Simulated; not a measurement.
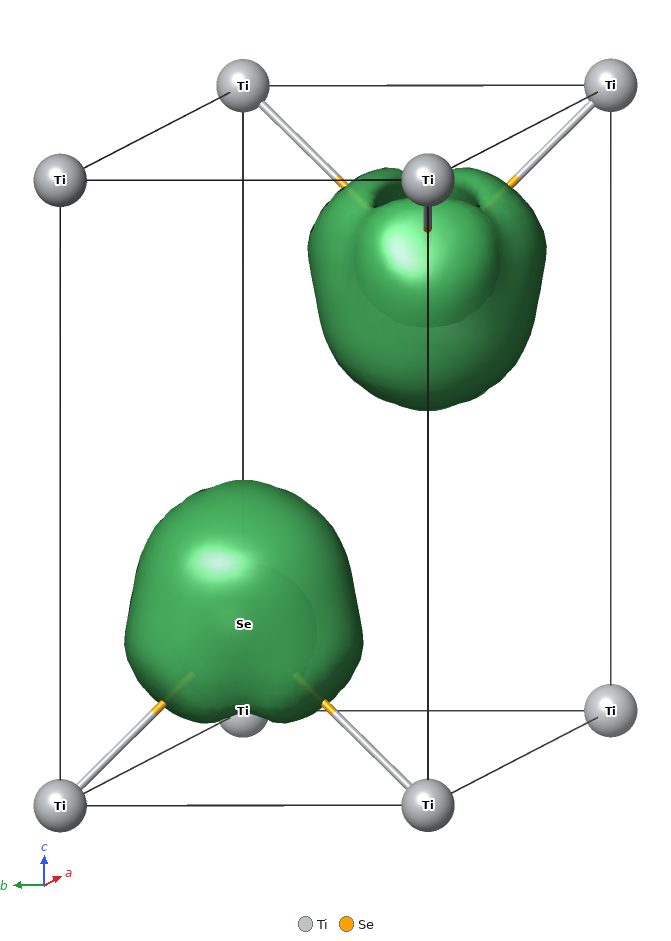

*TiSe$_{2}$. Isosurface of the electron localisation function at 0.75 (green), seen at an oblique angle. Core shells and regions of very low density are left out. Sticks mark near contacts.*

Space group P-3m1; computed without spin polarisation.

Level of theory: DFT r2SCAN, scalar-relativistic, plane waves, PAW.

```xyz
3
Lattice="3.5578 0.0000 0.0000 -1.7789 3.0812 0.0000 0.0000 0.0000 6.3339" Properties=species:S:1:pos:R:3 pbc="T T T"
Ti    0.0000    0.0000    0.0000
Se    0.0000    2.0541    1.5196
Se    1.7789    1.0270    4.8143
```

> Describe the localisation domains.

The surface consists of two regions wrapped around Se (the valence shell of each), counted in one cell of 3 atoms. Regions shared between cells count once.

Values along some short contacts:
Ti–Se (2.56 Å): the ELF is about 0.60 at the midpoint.

> Does the calculation give a band gap?

It has no gap at the Fermi level in this calculation; for some compounds with open d or f shells that is a failure of the functional, or of the magnetic order tried, and not a property.

Cost: the r2SCAN cell relaxation behind this (3 atoms in its input) took 2.7 min of wall time on one thread of Arm Neoverse V2, with a peak memory of 0.68 GiB. Command: `dft run input.yaml --threads 1 --pin off --max-ram 2560MiB --backend cpu --events-out ev --progress --plain --runs-dir out`. The host was shared, so the time is rough. The program was a development build.
